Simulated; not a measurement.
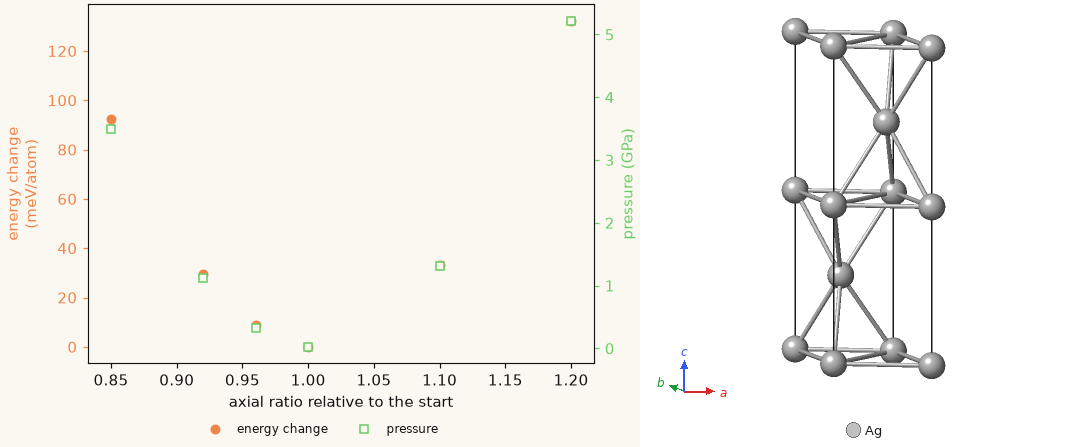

The figure shows the energy change and pressure against relative axial ratio for Ag, space group P6_3/mmc (No. 194). The cell is drawn beside the plot.

Structure:
```yaml
crystal:
  lattice:
    - [2.87095, 0.00000, 0.00000]
    - [-1.43548, 2.48632, 0.00000]
    - [0.00000, 0.00000, 9.33806]
  atoms:
    - { symbol: Ag, position: [0.33333, 0.66667, 0.25000] }
    - { symbol: Ag, position: [0.66667, 0.33333, 0.75000] }
    - { symbol: Ag, position: [0.00000, 0.00000, 0.00000] }
    - { symbol: Ag, position: [0.00000, 0.00000, 0.50000] }
```

Calculation: deformation of a crystal at fixed volume, lengths along the axis scaled against those across it, fractional coordinates fixed, by plane-wave density functional theory with PAW datasets, free energies less that of the undisturbed cell, pressure positive in compression; scalar-relativistic. Level: PBEsol, no spin polarisation.

- wave cutoff: 420 eV
- k mesh: 24×24×6
- occupations: Gaussian
- smearing width: 0.15 eV
- k shift: (0, 0, 0) (mesh steps)
- start: relaxed
- path: axial
- axis direction: (0, 0, 1) (Cartesian unit vector)

**At which relative axial ratio is the energy change least?**

The lowest computed point is at relative axial ratio 1.00 (0 meV/atom).

**What does the pressure do across the range?**

It goes from 3.492 GPa at relative axial ratio 0.85 to 5.218 GPa at 1.20, not monotonically, with a low of 0.025 GPa at 1.00.

Note: the atomic fractions, and in a volume scan the shape, are frozen while scaling, which makes layered, chain and framework solids too stiff.

Time and hardware: 6 of the runs behind this (PBEsol single point; inputs of 4 atoms) took 25 to 34 s of wall time each (median 26 s), on one thread of Intel Xeon Platinum 8175M (Skylake/Cascade Lake). Launch command: `dft run input.yaml --threads 1 --pin off --max-ram 2560MiB --backend cpu --events-out ev --progress --plain --runs-dir out`. The hosts were shared, so the times are rough. The program was a development build.
